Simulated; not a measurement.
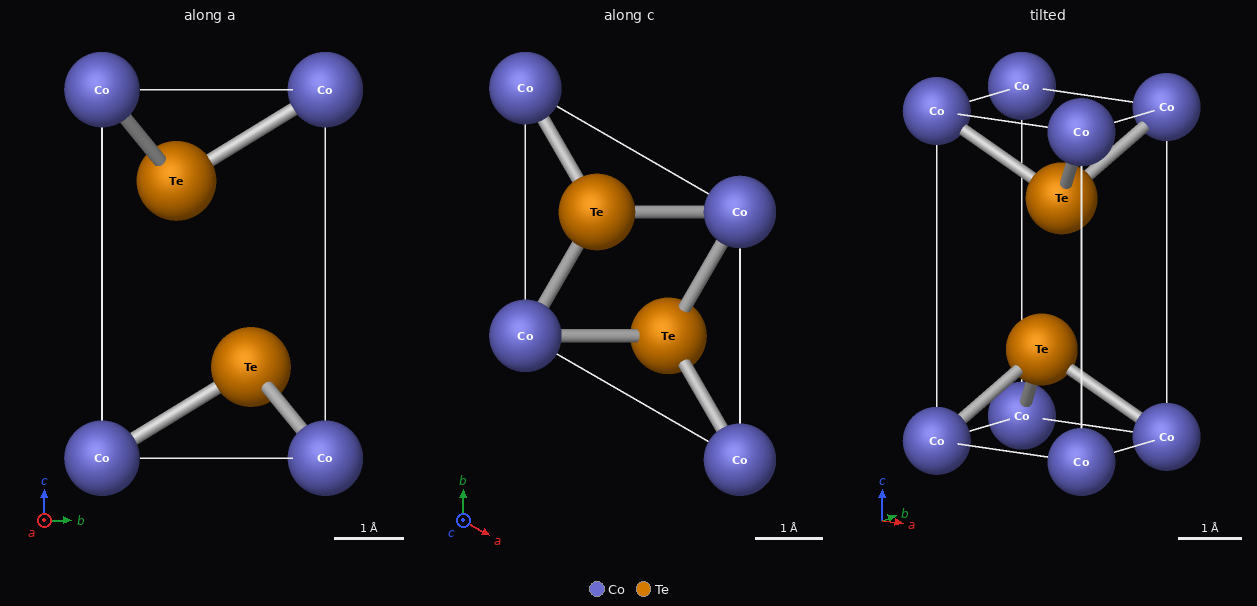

The structure above is drawn in ball-and-stick style and viewed along the a axis, along the c axis and slightly off an axis. One conventional unit cell is framed, with atoms on its boundary repeated.

Cell constants: a = 3.739 Å, b = 3.739 Å, c = 5.343 Å, α = 90.00°, β = 90.00°, γ = 120.00°.

Question: What is the chemical formula?

Answer: CoTe₂. The cell holds 1 Co, 2 Te, counting shared atoms by their share.

Question: Space group?

Answer: P-3m1 (No. 164), with Co on 1a and Te on 2d.

Question: Which known structure type is this?

Answer: Cadmium iodide (CdI₂, 1T) type.

Question: What is the coordination of Te?

Answer: Three Co in a trigonal pyramidal arrangement at about 2.5 Å.

Question: What kind of network do the bonds form?

Answer: The contacts within bonding distance build CoTe2 layers parallel to (001).

Starting structure: a structure listed in the Materials Project. The picture shows the end point of a geometry optimisation with the program, DFT PBE+D3(BJ), scalar-relativistic, plane waves, PAW.

The PBE+D3(BJ) cell relaxation behind this (3 atoms in its input) took 65 s (wall time) on one thread of AMD EPYC 9R45 (Zen 5). Launch command: `dft run input.yaml --threads 1 --pin off --max-ram 2560MiB --backend cpu --events-out ev --progress --plain --runs-dir out`. The host was shared, and the program was a development build.
